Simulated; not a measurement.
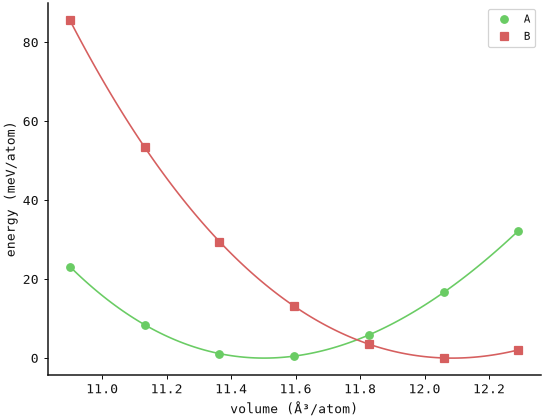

The figure compares two calculations of the energy against volume, each curve from its own zero. The first is for Ti₂O, space group P-3m1 (No. 164).

The cell holds 3 atoms.

Calculation: all-electron LAPW DFT, no spin polarisation; energies at scaled volumes of the given cell, shape and fractions fixed, counted from the fit's minimum, third-order Birch-Murnaghan fit. Level: LDA.

- k mesh: 10×10×6
- occupations: Fermi–Dirac
- smearing width: 0.05 eV
- potentials: all electron LAPW, scalar relativistic
- program settings: basis error eV/atom 0.002

In the second, the level changes from LDA to r2SCAN.

**Which of A and B is the second calculation, and what did the change do?**

B. The equilibrium volume rises from 11.50 to 12.09 Å³/atom (+5.1 %) and the bulk modulus falls from 214 to 197 GPa (−7.9 %).

For both, limits of the calculation: shape and atomic fractions are frozen while scaling, which makes layered, chain and framework solids too stiff.

V0 and the bulk modulus come from third-order Birch–Murnaghan fits.

Wall times with 3 atoms in the input: LDA equation of state, 87 s; r2SCAN equation of state, 95 s. They ran on 2 threads of Arm Neoverse V1. Each time covers all that its run computed. The hosts were shared, and the program was a development build.
